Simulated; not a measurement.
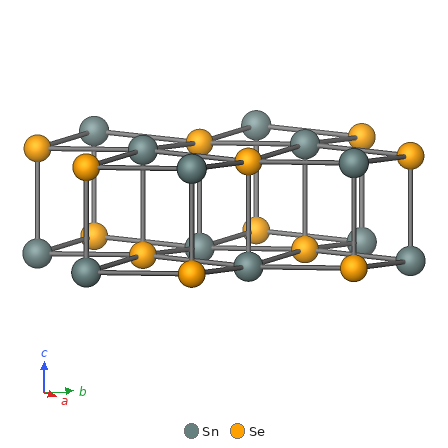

System: SnSe, space group P4/nmm (No. 129). The picture shows the slab (repeated in the plane, vacuum cut away).

The given structure:
```yaml
crystal:
  lattice:
    - [4.28533, 0.00000, 0.00000]
    - [0.00000, 4.28533, 0.00000]
    - [0.00000, 0.00000, 10.99069]
  atoms:
    - { symbol: Sn, position: [0.50000, 0.00000, 0.37223] }
    - { symbol: Sn, position: [0.00000, 0.50000, 0.62777] }
    - { symbol: Se, position: [0.50000, 0.00000, 0.61604] }
    - { symbol: Se, position: [0.00000, 0.50000, 0.38396] }
```

Method: deformation of a crystal at fixed volume, lengths along the axis scaled against those across it, fractional coordinates fixed, by plane-wave density functional theory with PAW datasets, free energies less that of the undisturbed cell, pressure positive in compression; scalar-relativistic. Level: LDA, no spin polarisation.

wave cutoff 420 eV; k mesh 8×8×4; occupations Gaussian; smearing width 0.05 eV; k shift (0, 0, 0) (mesh steps); start as given; path tetragonal; axis direction (0, 0, 1) (Cartesian unit vector).

Describe the result: the energy change and pressure against relative axial ratio. The relative axial ratio takes the values 0.80, 0.85, 0.92, 0.96, 1.00, 1.05, 1.10, 1.20, 1.30.

The energy change is 382 meV/atom at relative axial ratio 0.80 and 187 meV/atom at 1.30; the lowest computed point is at relative axial ratio 1.00 (0 meV/atom). The pressure goes from 1.943 GPa at relative axial ratio 0.80 to 2.035 GPa at 1.30, not monotonically, with a low of −1.380 GPa at 1.00, and changes sign near 0.87 and 1.17.

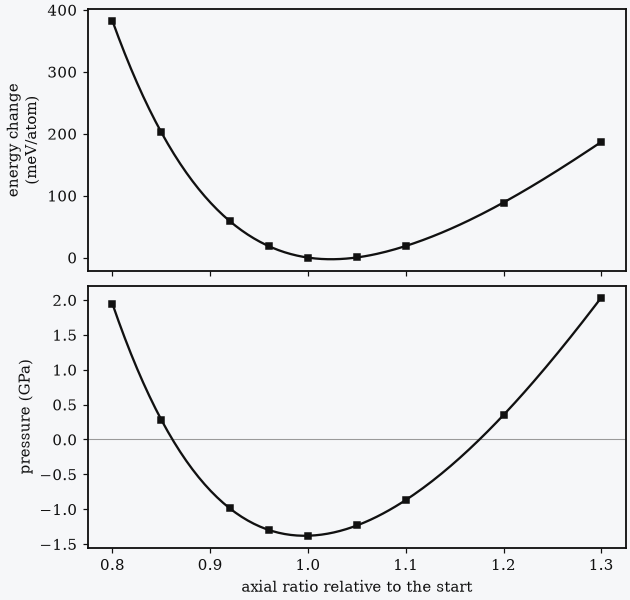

Keep in mind: reference crystal is not relaxed; the atomic fractions, and in a volume scan the shape, are frozen while scaling, which makes layered, chain and framework solids too stiff.

Run times: 9 of the runs behind this (LDA single point; inputs of 4 atoms) took 22 to 33 s of wall time each (median 25 s), on one thread of AMD EPYC (Zen 3). Launch command: `dft run input.yaml --threads 1 --pin off --max-ram 2560MiB --backend cpu --events-out ev --progress --plain --runs-dir out`. The hosts were shared with other jobs. The program was a development build.
